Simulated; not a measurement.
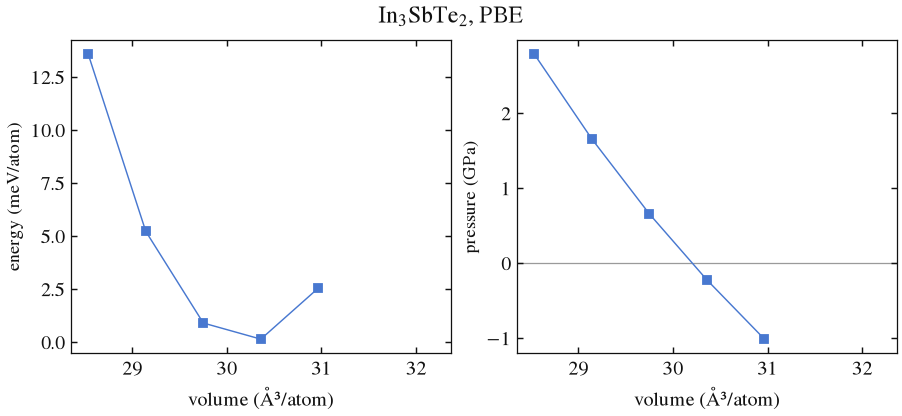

The plot gives the computed energy and pressure against volume for In₃SbTe₂, space group Immm (No. 71).

Cell as given: a = 7.563 Å, b = 7.563 Å, c = 7.563 Å, α = 145.59°, β = 131.17°, γ = 61.10°; 6 atoms.

Computed with an electronic-structure code: plane-wave DFT, no spin polarisation; energies at scaled volumes of the given cell, shape and fractions fixed, counted from the fit's minimum, third-order Birch-Murnaghan fit. Level: PBE.

| setting | value |
| --- | --- |
| k mesh | 7×7×7 |
| occupations | Fermi–Dirac |
| smearing width | 0.05 eV |
| potentials | built-in PAW |
| wave cutoff | 420 eV |
| density cutoff | 1680 eV |

The points at volume 31.57 Å³/atom and 32.18 Å³/atom are left out of the plot. What values does the calculation give there?

```json
{"volume (Å³/atom)": "31.57", "energy (meV/atom)": "7.72", "pressure (GPa)": "-1.71"}
{"volume (Å³/atom)": "32.18", "energy (meV/atom)": "15.38", "pressure (GPa)": "-2.32"}
```

Keep in mind: the atomic fractions, and in a volume scan the shape, are frozen while scaling, which makes layered, chain and framework solids too stiff.

Cost: the PBE equation of state behind this (6 atoms in its input) needed 2.8 min of wall time on 2 threads of Intel Xeon at 2.7 GHz. The host was shared with other jobs. The program was a development build.
